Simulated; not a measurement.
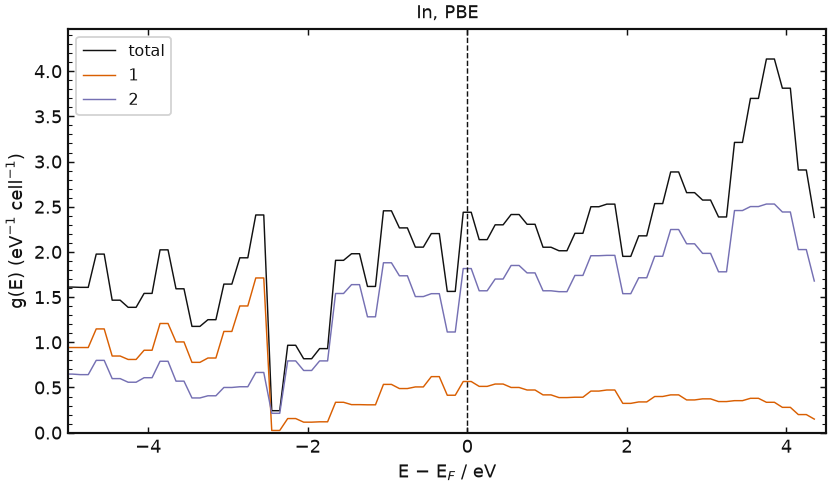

Density of states. Energies are counted from the Fermi level. The partial curves are projected on atomic shells.

System: a slab of In, 4 atoms in the cell, the (0 0 1) slab of In, cut from the database cell, not relaxed.

Level of theory: PBE, all-electron LAPW, no spin polarisation, no spin-orbit coupling, 9×9×1 k mesh in the self-consistent step, Fermi-Dirac smearing of 0.05 eV.

Assign each number in the legend. The candidates: In p, In s.

1 is In s; 2 is In p.

Metal or insulator, and how many states lie at the Fermi level?

It is a metal. The density of states at the Fermi level is about 2.1 per eV and cell (mean within 0.25 eV), or 0.54 per atom.

The density of states comes from the program's own step for it, whose mesh and broadening can differ from those of the self-consistent step. Spin-orbit coupling is left out, which matters for In. The k mesh is thin for a metal, so its Fermi level is uncertain.

Time and hardware: the run behind this (4 atoms in its input) took 11 s on 4 threads of Arm Neoverse V1, with a peak memory of 0.45 GiB. The host was shared, so the time is rough. The program was a development build.
